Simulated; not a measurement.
A series of calculations on TiSi2

### Relaxation

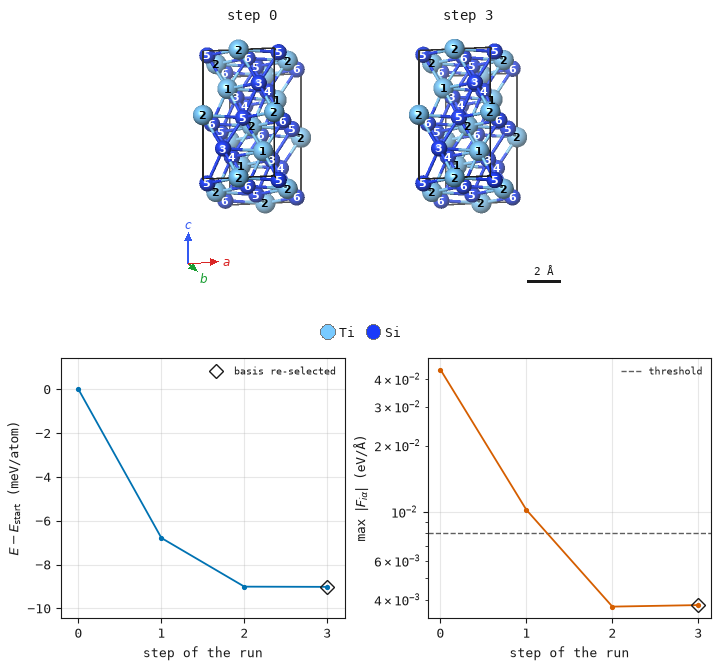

First and last geometry of a relaxation of solid TiSi2 (set up in Fddd), with the history of the run. The picture is a ball-and-stick view of the conventional cell (4 times the calculation's cell), seen from a free direction. Lengths and directions refer to the drawn axes.

Theory: DFT PBE, scalar-relativistic, plane waves, PAW; settings changed.

Input
```yaml
crystal:
  lattice:
    - [0.0, 3.9028138367, 4.0866238363]
    - [2.2782522209, 0.0, 4.0866238363]
    - [2.2782522209, 3.9028138367, 0.0]
  atoms:
    - { symbol: Ti, position: [0.75, 0.75, 0.75] }
    - { symbol: Ti, position: [0.5, 0.5, 0.5] }
    - { symbol: Si, position: [0.0863502854, 0.4136497146, 0.0863502854] }
    - { symbol: Si, position: [0.4136497146, 0.0863502854, 0.4136497146] }
    - { symbol: Si, position: [0.1636497146, 0.8363502854, 0.1636497146] }
    - { symbol: Si, position: [0.8363502854, 0.1636497146, 0.8363502854] }
basis:
  ecutwfc: 420
kpoints:
  mp_grid: { grid: [10, 10, 10] }
hamiltonian:
  xc: pbe
scf:
  occupations: { method: cold, width: 0.15 }
output:
  forces: true
  eigenvalues: true
  stress: true
relax:
  adjacent_minimum: "off"
  f_tol: 0.008
  max_steps: 50
  cell: { stress_tol: 0.08, p_target: 30.0 }
```

Launched with:
```bash
dft run input.yaml --threads 1 --pin off --max-ram 2560MiB --backend cpu --events-out ev --progress --plain --runs-dir out
```

What do the curves and the structures tell?

It converged. The energy falls by 9.0 meV per atom in 2 accepted moves (3 points after the start). With the target pressure of 30 GPa, the enthalpy E + pV changes by −0.8 meV per atom. The largest force component goes from 0.044 to 0.0038 eV/Å. Pressure: 31.17 GPa at the start and 29.97 GPa at the end. The SCF was repeated once at an unchanged geometry on a basis and grid sized afresh for the cell, which shifted the energy by less than 0.05 meV per atom at most. The atoms keep their places relative to the cell (all moves are under 0.005 Å). The drawn cell changes as follows: a 4.557 → 4.560 Å (+0.1 %), b 7.806 → 7.788 Å (−0.2 %), c 8.173 → 8.216 Å (+0.5 %); the volume changes by +0.4 %. Some distances before and after: Si3–Si5 2.416 → 2.426 Å, Ti1–Si3 2.625 → 2.617 Å, Ti1–Si5 2.435 → 2.443 Å, Ti1–Ti2 3.046 → 3.051 Å. The space group stays Fddd (No. 70).

```json
{"step": "0", "E − E(0), meV/atom": "0.00", "largest force component, eV/Å": "0.0442", "pressure, GPa": "31.17", "volume, Å³/atom": "12.112", "note": ""}
{"step": "1", "E − E(0), meV/atom": "-6.78", "largest force component, eV/Å": "0.0102", "pressure, GPa": "30.22", "volume, Å³/atom": "12.144", "note": ""}
{"step": "2", "E − E(0), meV/atom": "-9.00", "largest force component, eV/Å": "0.0037", "pressure, GPa": "29.97", "volume, Å³/atom": "12.156", "note": ""}
{"step": "3", "E − E(0), meV/atom": "-9.01", "largest force component, eV/Å": "0.0038", "pressure, GPa": "29.97", "volume, Å³/atom": "12.156", "note": "same geometry, new basis"}
```

### Relaxation

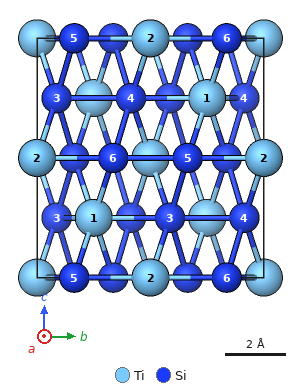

Starting structure of crystalline TiSi₂ (set up in Fddd). The picture is a ball-and-stick view of the conventional cell (4 times the calculation's cell), seen along the a axis. Lengths and directions refer to the drawn axes.

Case: relaxed at 60 GPa.

These are results of DFT PBE, scalar-relativistic, plane waves, PAW, not measurements.

The input:
```yaml
crystal:
  lattice:
    - [0.0, 3.7918589481, 3.9996225593]
    - [2.2198368881, 0.0, 3.9996225593]
    - [2.2198368881, 3.7918589481, 0.0]
  atoms:
    - { symbol: Ti, position: [0.75, 0.75, 0.75] }
    - { symbol: Ti, position: [0.5, 0.5, 0.5] }
    - { symbol: Si, position: [0.0860186616, 0.4139813384, 0.0860186616] }
    - { symbol: Si, position: [0.4139813384, 0.0860186616, 0.4139813384] }
    - { symbol: Si, position: [0.1639813384, 0.8360186616, 0.1639813384] }
    - { symbol: Si, position: [0.8360186616, 0.1639813384, 0.8360186616] }
basis:
  ecutwfc: 420
kpoints:
  mp_grid: { grid: [10, 10, 10] }
hamiltonian:
  xc: pbe
scf:
  occupations: { method: gaussian, width: 0.1 }
output:
  forces: true
  stress: true
  eigenvalues: true
relax:
  adjacent_minimum: "off"
  f_tol: 0.008
  max_steps: 50
  cell: { stress_tol: 0.08, p_target: 60.0 }
```

Launched with:
```bash
dft run input.yaml --threads 1 --pin off --max-ram 2560MiB --backend cpu --events-out ev --progress --plain --runs-dir out
```

**Where does the relaxation end?**

No atom moves by more than 0.005 Å relative to the cell. The drawn cell changes as follows: a 4.440 → 4.413 Å (−0.6 %), b 7.584 → 7.507 Å (−1.0 %), c 7.999 → 7.991 Å (−0.1 %); the volume changes by −1.7 %. Near-neighbour distances that change, for instance: Ti1–Si3 2.548 → 2.519 Å, Si3–Si4 2.575 → 2.553 Å, Si3–Si4 (another image) 2.487 → 2.469 Å, Ti1–Ti2 2.971 → 2.955 Å. The space group stays Fddd (No. 70). After 3 accepted moves (4 points after the start) the energy has risen by 67.6 meV per atom. With the target pressure of 60 GPa, the enthalpy E + pV changes by −4.5 meV per atom. Largest force component: 0.062 eV/Å at the start, 0.0074 eV/Å at the end. Pressure: 54.16 GPa at the start and 60.00 GPa at the end. At 1 point the geometry stayed and the basis and grid were re-selected for the new cell (energy shift of less than 0.05 meV per atom at most each time).

After the run, drawn alike:

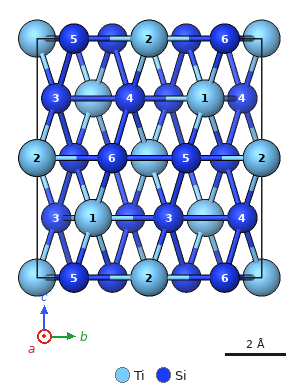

### Series

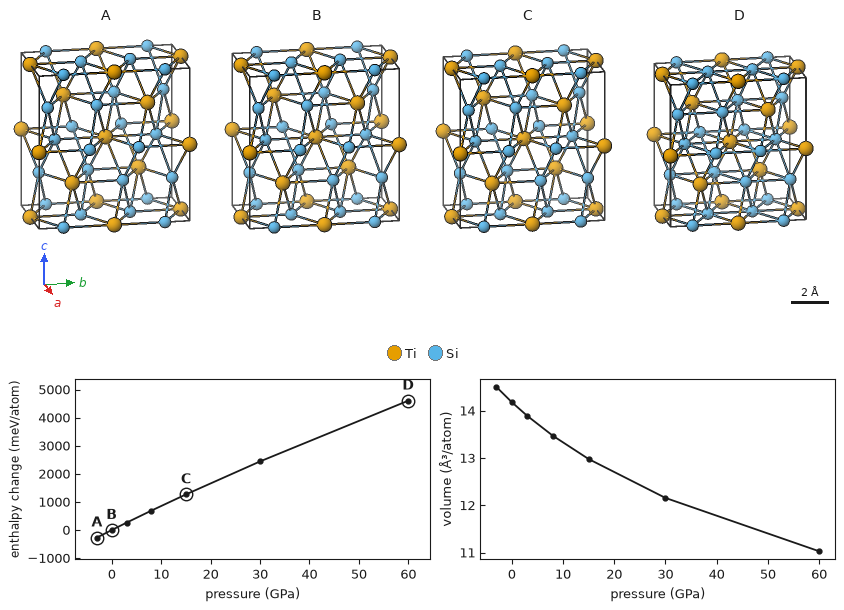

Members of a series of calculations on a crystal of TiSi2 (set up in Fddd), marked on the first curve. Style: ball-and-stick. Shown: the conventional cell (4 times the calculation's cell), slightly off an axis. Lengths and directions refer to the drawn axes.

Level of theory: DFT PBE, scalar-relativistic, plane waves, PAW. Set-up: plane-wave cutoff 420 eV; k-point mesh 10 × 10 × 10; occupations gaussian; smearing width 0.1 eV; no spin polarisation.

Q: Describe the series.

A: The structure is relaxed at several pressures. A (pressure −3.0 GPa): enthalpy change −268 meV/atom, volume 14.50 Å³ per atom. B (pressure 0.0 GPa): enthalpy change 0.0 meV/atom, volume 14.18 Å³ per atom. C (pressure 15.0 GPa): enthalpy change 1267 meV/atom, volume 12.98 Å³ per atom. D (pressure 60.0 GPa): enthalpy change 4604 meV/atom, volume 11.03 Å³ per atom. The rest compares A with D. The drawn cell changes as follows: a 4.846 → 4.413 Å (−8.9 %), b 8.344 → 7.507 Å (−10.0 %), c 8.607 → 7.991 Å (−7.2 %); the volume changes by −23.9 %. Near-neighbour distances before and after: Si–Ti 2.811 → 2.519 Å, Si–Si 2.824 → 2.553 Å, Si–Si 2.721 → 2.469 Å.

Time and hardware: 7 of the runs behind this (inputs of 6 atoms) took 60 to 83 s of wall time each (median 74 s), on one thread of Arm Neoverse V2. The hosts were shared, so the times are rough. The program was a development build.
